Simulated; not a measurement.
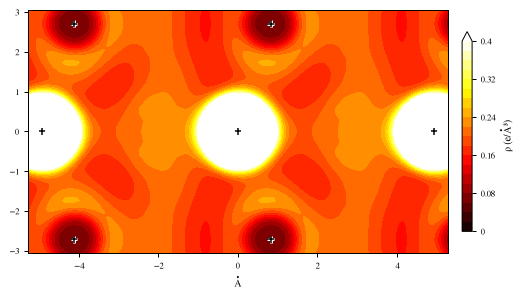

The valence electron density on a plane through atoms (crosses mark nuclei in the plane).

Method: DFT PBEsol, scalar-relativistic, plane waves, PAW.

Candidates:
A. TiAl, a = 2.85 Å, b = 4.62 Å, c = 9.87 Å, α = 90.00°, β = 90.00°, γ = 90.00°. Space group P-6m2; a cell that goes back to a database of computed crystals (as listed there, or changed since), not necessarily the ambient phase; computed without spin polarisation.
B. CdS, a = 5.82 Å, b = 5.82 Å, c = 5.82 Å, α = 90.00°, β = 90.00°, γ = 90.00°. Space group F-43m.
C. AlAs, a = 5.68 Å, b = 5.68 Å, c = 5.68 Å, α = 90.00°, β = 90.00°, γ = 90.00°. Space group F-43m; a cell that goes back to a database of computed crystals (as listed there, or changed since), not necessarily the ambient phase.

**Which system is this?**

Candidate A: TiAl on the (11̄0) plane of the calculation cell, which holds Ti and Al. Ti–Al (2.84 Å): ρ at the midpoint is about 0.21 e/Å³.

Of two of the runs behind this (PBEsol cell relaxation; inputs of 2 atoms), the shorter needed 1.1 s of wall time and the longer 4.2 s, on 4 threads of Intel Xeon Platinum 8375C (Ice Lake) or Intel Xeon Platinum 8488C (Sapphire Rapids). The hosts were shared with other jobs. The program was a development build.
